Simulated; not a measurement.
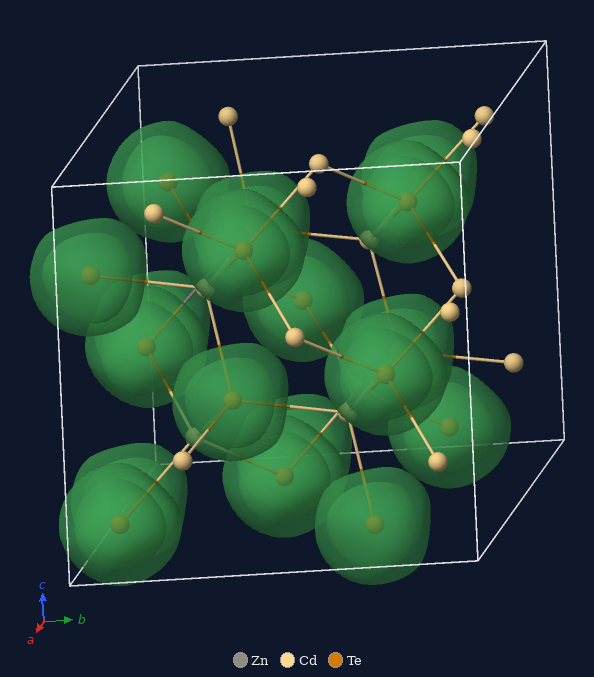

The picture shows: ZnCd17Te18 (cell charge −1, with a compensating background) (cell with a defect). Isosurface of the ELF at 0.6 (green), seen slightly off an axis. Core shells and regions of very low density are left out. Sticks mark near contacts.

The program warned that a starting moment wasn't kept; spin-polarised, but the moments vanished.

Level of theory: DFT PBE, scalar-relativistic, plane waves, PAW.

In a PAW calculation such maps are meaningful between the atoms, not at the nuclei.

```
Zn Cd Te
1.0
     7.01510   -4.05017    7.66549
     0.00000    8.10034    7.66549
    -7.01510   -4.05017    7.66549
Zn Cd Te
1 17 18
Cartesian
  -2.3351 -1.3522 7.6551
  2.3531 -1.3733 15.3216
  2.3134 -1.3434 7.6560
  0.0280 -5.3943 15.3216
  -0.0116 2.6773 7.6565
  -0.0149 2.7235 15.3219
  4.6775 2.7025 15.3132
  -2.3374 -1.3486 15.3261
  -4.6598 2.7244 15.3223
  -0.0196 -2.6859 11.4477
  -2.3367 1.3282 11.4466
  4.6791 -2.7179 11.5437
  -4.6538 -2.6862 11.4468
  2.3366 1.3511 11.4950
  2.3592 1.3622 19.2072
  -0.0192 5.4134 11.5397
  0.0043 -2.6991 19.1604
  -2.3372 1.3553 19.1597
  -2.3365 -1.3486 10.3960
  -4.6777 2.7149 10.5516
  2.3528 -1.3513 10.5516
  -0.0107 2.6990 2.8859
  0.0036 2.7156 10.5515
  0.0118 -5.4077 10.5517
  -2.3381 -1.3462 2.8697
  4.6781 2.7019 10.5445
  2.3291 -1.3573 2.8861
  -0.0036 -2.6937 14.3471
  -2.3375 1.3446 14.3465
  -2.3364 1.2157 6.7752
  2.3449 1.3568 6.6808
  2.3324 1.3475 14.3832
  -4.5602 -2.6314 6.7745
  -0.1121 -2.6322 6.7730
  0.0080 5.3983 6.7176
  4.6780 -2.6892 6.7173
```

**What do the ELF domains correspond to?**

At this value the surface marks out 18 regions wrapped around Te (the valence shell of each), counted in one cell of 36 atoms. Any copies at cell faces, edges or corners count once.

Values along some short contacts:
Zn–Te (2.71 Å): the ELF peaks at about 0.70 in the valence shell of Te, 1.3 Å from its nucleus, and is about 0.65 at the midpoint. Cd–Te (2.86 Å): the ELF is about 0.50 at the midpoint and 0.15 at its lowest between the atoms.

Timing: the PBE relaxation behind this (36 atoms in its input) took 14 min on 4 threads of Arm Neoverse V2, with a peak memory of 8.7 GiB. Command: `dft run input.yaml --threads 4 --pin off --max-ram 10240MiB --backend cpu --events-out ev --progress --plain --runs-dir out`. The host was shared with other jobs. The program was a development build.
